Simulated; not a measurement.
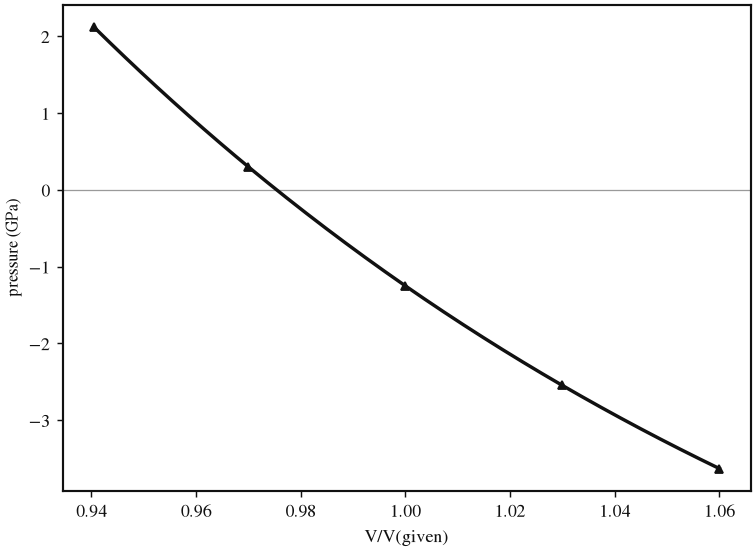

Figure. Pressure against V/V(given) for CdTe, space group Fm-3m (No. 225).

V(given) is 28.84 Å³/atom.

The pressure falls from 2.121 GPa at V/V(given) 0.941 to −3.630 GPa at 1.060, and changes sign near 0.976. The volume at zero pressure from a fit of the pressures is 28.1 Å³/atom. The bulk modulus from that fit is 53.5 GPa.

Calculation: periodic Kohn-Sham DFT of a crystal at fixed atoms, scaled to the stated factor times the given cell; pressure positive in compression. Level: r2SCAN.

method all-electron LAPW; relativity scalar; k mesh 10×10×10; occupations Fermi–Dirac; smearing width 0.03 eV; basis error target 1 (meV/atom); nucleus Gaussian.

Cell as given: a = 4.337 Å, b = 4.337 Å, c = 4.337 Å, α = 60.00°, β = 60.00°, γ = 60.00°; 2 atoms.

Keep in mind: no spin-orbit coupling on heavy atoms.

Time and hardware: 5 timed runs behind this (inputs of 2 atoms) took 15 to 23 s of wall time each (median 17 s), on one thread (processor not recorded). The program was a development build.
